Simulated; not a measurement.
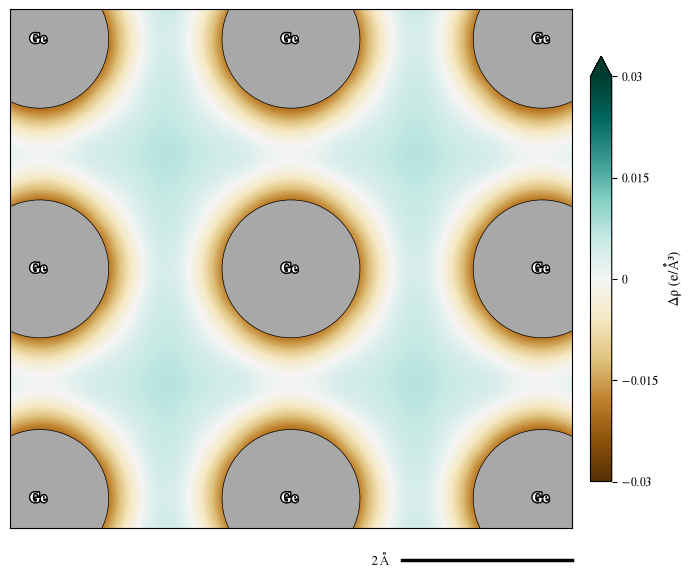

Ge. Difference of the valence pseudo-densities of two functionals at the same geometry, on the (100) plane of the calculation cell: one of BLYP and RPBE less the other.

Space group Cmmm; a cell that goes back to a database of computed crystals (as listed there, or changed since), not necessarily the ambient phase.

Both computed with an electronic-structure code (plane waves, PAW), on the same k-point mesh. Grey discs cover the atomic cores.

```cif
data_structure
_symmetry_space_group_name_H-M 'P 1'
_symmetry_Int_Tables_number 1
_cell_length_a 2.9521
_cell_length_b 2.9521
_cell_length_c 2.6982
_cell_angle_alpha 90.000
_cell_angle_beta 90.000
_cell_angle_gamma 123.505
_cell_volume 19.61
loop_
_atom_site_label
_atom_site_type_symbol
_atom_site_fract_x
_atom_site_fract_y
_atom_site_fract_z
_atom_site_occupancy
Ge1 Ge 0.50000 0.50000 0.00000 1
```

> Which was subtracted from which, and what does the map show?

It is RPBE less BLYP. Against BLYP, RPBE gives less density around Ge (−0.010 e/Å³ on average at 1.0 Å from the nucleus) and more density in the space between the atoms (+0.005 e/Å³ on average).

Wall times: RPBE band structure, 2.1 s; BLYP band structure, 2.2 s. They ran on 2 threads of Arm Neoverse V2. Launch command: `dft run input.yaml --threads 2 --pin off --max-ram 5632MiB --backend cpu --events-out ev --progress --plain --runs-dir out`. The times give a sense of scale, and aren't a controlled comparison. The hosts were shared, and the program was a development build.
